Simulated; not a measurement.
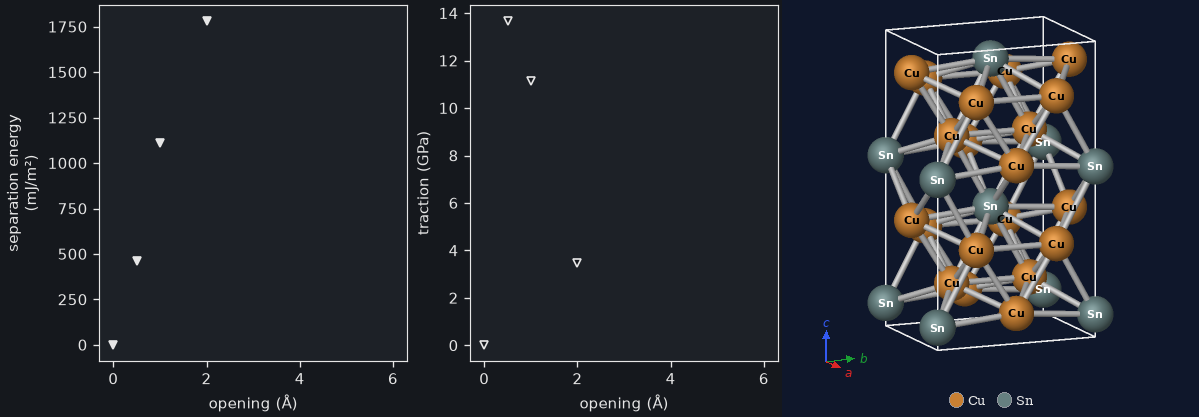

The plot gives the computed separation energy and traction against opening for Cu₃Sn, space group Pmmn (No. 59). The cell is drawn beside the plot.

Starting cell:
```
CELL_PARAMETERS angstrom
-4.23745 0.00000 0.00000
0.00000 -5.44399 0.00000
0.00000 0.00000 9.59578
ATOMIC_POSITIONS crystal
Cu 0.50000 0.00000 0.89790
Cu 0.50000 0.00000 0.39790
Cu 0.00000 0.50000 0.10210
Cu 0.00000 0.50000 0.60210
Cu 0.00000 0.75380 0.82689
Cu 0.00000 0.75380 0.32689
Cu 0.00000 0.24620 0.82689
Cu 0.00000 0.24620 0.32689
Cu 0.50000 0.25380 0.17311
Cu 0.50000 0.25380 0.67311
Cu 0.50000 0.74620 0.17311
Cu 0.50000 0.74620 0.67311
Sn 0.00000 0.00000 0.07703
Sn 0.00000 0.00000 0.57703
Sn 0.50000 0.50000 0.92297
Sn 0.50000 0.50000 0.42297
```

Method: rigid opening of a crystal across a plane by lengthening cell vector c along the normal, one cut a cell, unrelaxed, by plane-wave density functional theory with PAW datasets, free energies less that of the undisturbed cell; scalar-relativistic. Level: PBEsol, no spin polarisation.

wave cutoff 420 eV; k mesh 9×7×4; occupations Gaussian; smearing width 0.15 eV; k shift (0, 0, 0) (mesh steps); start relaxed; height of the cut 0 (fraction of cell vector c).

The points at opening 3.0 Å and 6.0 Å are left out of the plot. What values does the calculation give there?

```csv
opening (Å),separation energy (mJ/m²),traction (GPa)
3.0,1971.3,0.82
6.0,2017.6,0.01
```

Cost: 6 of the runs behind this (PBEsol single point; inputs of 16 atoms) took 1.7 to 3.2 min of wall time each (median 2 min), on 2 threads of Arm Neoverse V1. Launch command: `dft run input.yaml --threads 2 --pin off --max-ram 5120MiB --backend cpu --events-out ev --progress --plain --runs-dir out`. The hosts were shared with other jobs. The program was a development build.
